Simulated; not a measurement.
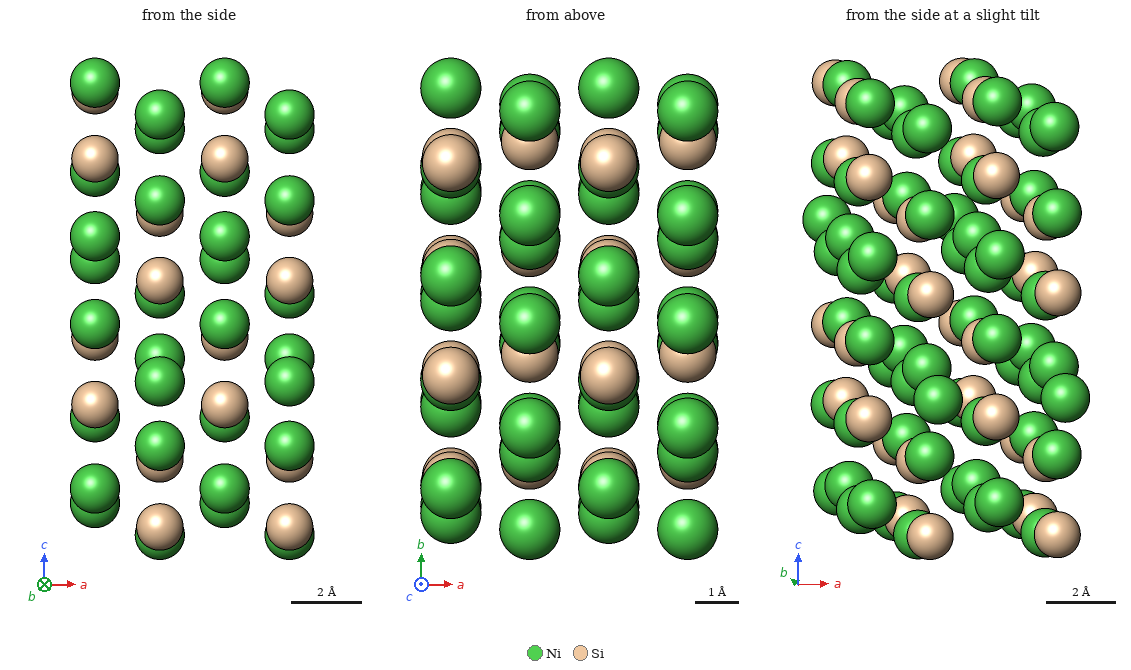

A spheres-only picture of a periodic slab, seen from the side, from above and from the side at a slight tilt. The surface normal points up in side views; the vacuum is left out. 2×2 cells are drawn in the plane, with atoms at the edges repeated.

The cell holds 8 Si, 16 Ni. The slab was cut from bulk SiNi2 (Pnma).

What do the upper and lower surfaces expose?

The top face ends in Ni and Si, the bottom face in Ni and Si. The two faces are alike.

Estimate the thickness.

About 13 Å from the lowest to the highest atom.

What facet is shown?

(0 0 1).

All computed values are from DFT PBE, scalar-relativistic, plane waves, PAW. Settings: a cutoff energy of 420 eV, a 9×7×1 mesh of k-points, Gaussian smearing of 0.1 eV, no spin polarisation (a spin-restricted run, not always the ground state).

What is the work function on either side?

4.48 eV on both faces.

The structure comes from a structure based on an entry of the Materials Project, from which, or from its relaxed cell, a slab was cut. The atoms were relaxed in a fixed cell with the program, DFT PBE, scalar-relativistic, plane waves, PAW.

The PBE relaxation behind this (24 atoms in its input) needed 12 min of wall time on 4 threads of Arm Neoverse V2, with a peak memory of 3 GiB. Launch command: `dft run input.yaml --threads 4 --pin off --max-ram 8192MiB --backend cpu --events-out ev --progress --plain --runs-dir out`. The host was shared, so the time is rough. The program was a development build.
